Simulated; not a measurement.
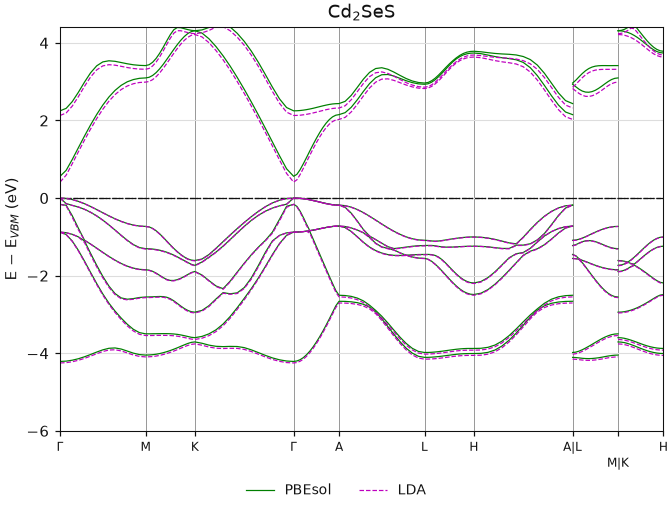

Band structures of Cd2SeS, space group P3m1 (No. 156), 4 atoms in the cell (a = 4.298 Å, c = 7.008 Å (hexagonal axes)), by two methods on the same cell. Each is counted from its own valence-band top.

How do the methods compare?

PBEsol gives a gap of 0.56 eV along the path and LDA gives a gap of 0.41 eV along the path. Over the top 3 filled bands the two differ by 0.01 eV on average.

Settings. PBEsol: built-in PAW, no spin polarisation, no spin-orbit coupling, 7×7×4 k mesh, 420 eV cutoff, Fermi-Dirac smearing of 0.05 eV. LDA: built-in PAW, no spin polarisation, no spin-orbit coupling, 7×7×4 k mesh, 420 eV cutoff, Fermi-Dirac smearing of 0.05 eV.

The cell is at −5 GPa in LDA and −3 GPa in PBEsol. Spin-orbit coupling is left out, which matters for Se. The PAW data sets were made with another functional. LDA, GGA and most meta-GGA functionals understate gaps. The cell comes from a database of computed structures, and whether it is the stable form of this composition wasn't checked.

Wall-clock times with 4 atoms in the input: PBEsol band structure, 22 s; LDA band structure, 31 s. They ran on one thread of Intel Xeon at 2.3 GHz. Each time covers all that its run computed. The hosts were shared with other jobs. The program was a development build.
